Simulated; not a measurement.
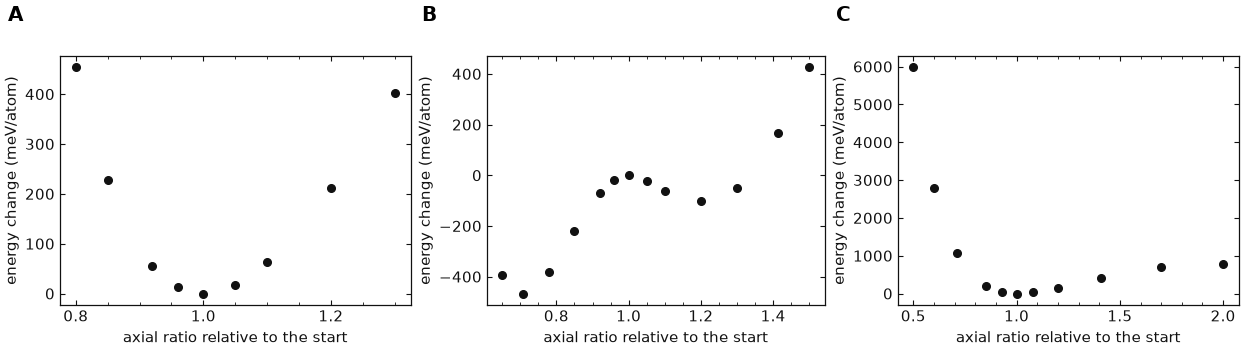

Each panel shows the energy change against relative axial ratio for one of these solids: AlNi, Pm-3m (No. 221), 12.1 Å³/atom, path trigonal; Ga₂AsP, R3m (No. 160), 21.5 Å³/atom, path axial; W, Fm-3m (No. 225), 16.7 Å³/atom, path tetragonal.

Computed with an electronic-structure code: deformation of a crystal at fixed volume, lengths along the axis scaled against those across it, fractional coordinates fixed, by plane-wave density functional theory with PAW datasets, free energies less that of the undisturbed cell, pressure positive in compression; scalar-relativistic. Level: PBE, no spin polarisation.

Q: Match the panels to the solids.

A: A is Ga₂AsP (energy change from 0 meV/atom to 454 meV/atom); B is W (energy change from −467 meV/atom to 426 meV/atom); C is AlNi (energy change from 0 meV/atom to 5978 meV/atom).

For AlNi, limits of the calculation: atoms far too close at some points of the scan; no spin polarisation, a magnetic state may lie lower.

For Ga₂AsP, limits of the calculation: coarse k mesh; cutoff under the advised one; gap closes along the scan on a mesh chosen for the insulator; reference crystal is not relaxed; the atomic fractions, and in a volume scan the shape, are frozen while scaling, which makes layered, chain and framework solids too stiff.

For W, limits of the calculation: reference crystal is not relaxed.

Timing: 33 of the runs behind this (PBE single point) needed 1.9 to 9.2 s of wall time each (median 4.2 s), on one thread of AMD EPYC 9R45 (Zen 5) or Intel Xeon 6975P-C (Granite Rapids). Launch command: `dft run input.yaml --threads 1 --pin off --max-ram 2560MiB --backend cpu --events-out ev --progress --plain --runs-dir out`. The hosts were shared, and the program was a development build.
